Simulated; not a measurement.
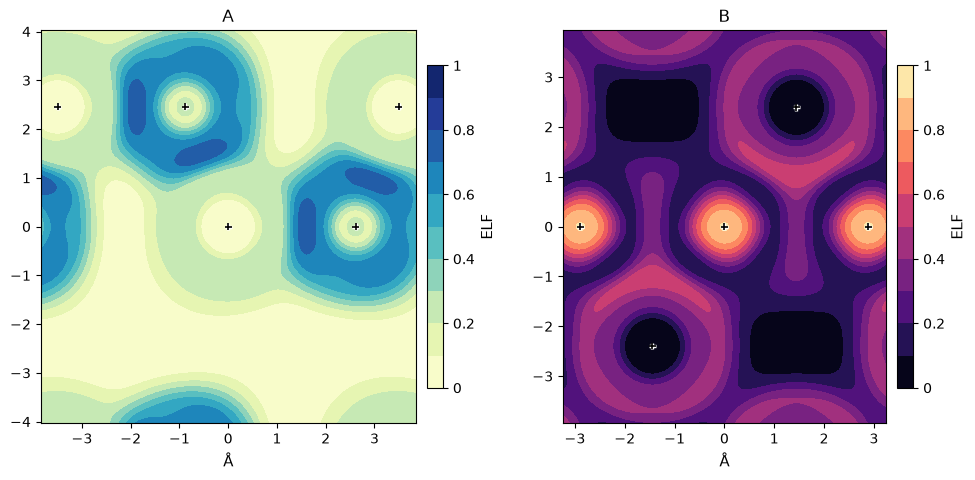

The ELF of 2 systems, each on a plane through atoms (crosses mark nuclei in the plane).

Computed with DFT LDA, scalar-relativistic, plane waves, PAW.

System 1: InAs, the (110) plane of the conventional cell. Space group P6₃mc; a generated structure, not necessarily the stable one.

```xyz
4
Lattice="4.2503 0.0000 0.0000 -2.1251 3.6808 0.0000 0.0000 0.0000 6.9885" Properties=species:S:1:pos:R:3 pbc="T T T"
In    0.0000    2.4539    0.0025
In    2.1252    1.2269    3.4967
As    0.0000    2.4539    2.6182
As    2.1252    1.2269    6.1124
```

System 2: MnSb, the (110) plane of the conventional cell. Space group P6₃/mmc; computed pressure about −22 GPa in this cell; computed without spin polarisation.

```cif
data_structure
_symmetry_space_group_name_H-M 'P 1'
_symmetry_Int_Tables_number 1
_cell_length_a 4.1500
_cell_length_b 4.1500
_cell_length_c 5.7800
_cell_angle_alpha 90.000
_cell_angle_beta 90.000
_cell_angle_gamma 120.000
_cell_volume 86.21
loop_
_atom_site_label
_atom_site_type_symbol
_atom_site_fract_x
_atom_site_fract_y
_atom_site_fract_z
_atom_site_occupancy
Mn1 Mn 0.00000 0.00000 0.00000 1
Mn2 Mn 0.00000 0.00000 0.50000 1
Sb1 Sb 0.33333 0.66667 0.25000 1
Sb2 Sb 0.66667 0.33333 0.75000 1
```

Question: Match each panel to its system.

Answer: Panel A is system 1, InAs: the plane holds In and As. In–As (2.61 Å): the ELF peaks at about 0.75 between the atoms. Panel B is system 2, MnSb: the plane holds Mn and Sb. Mn–Sb (2.80 Å): the ELF reaches about 0.55 near the midpoint.

Wall times with 4 atoms in the input: LDA single point, 6 s on 4 threads of Arm Neoverse V2; LDA cell relaxation, 2.3 min on 2 threads of Arm Neoverse V1. Launch command of the longer: `dft run input.yaml --threads 2 --pin off --max-ram 6144MiB --backend cpu --events-out ev --progress --plain --runs-dir out`. Each time covers all that its run computed. The hosts were shared, and the program was a development build.
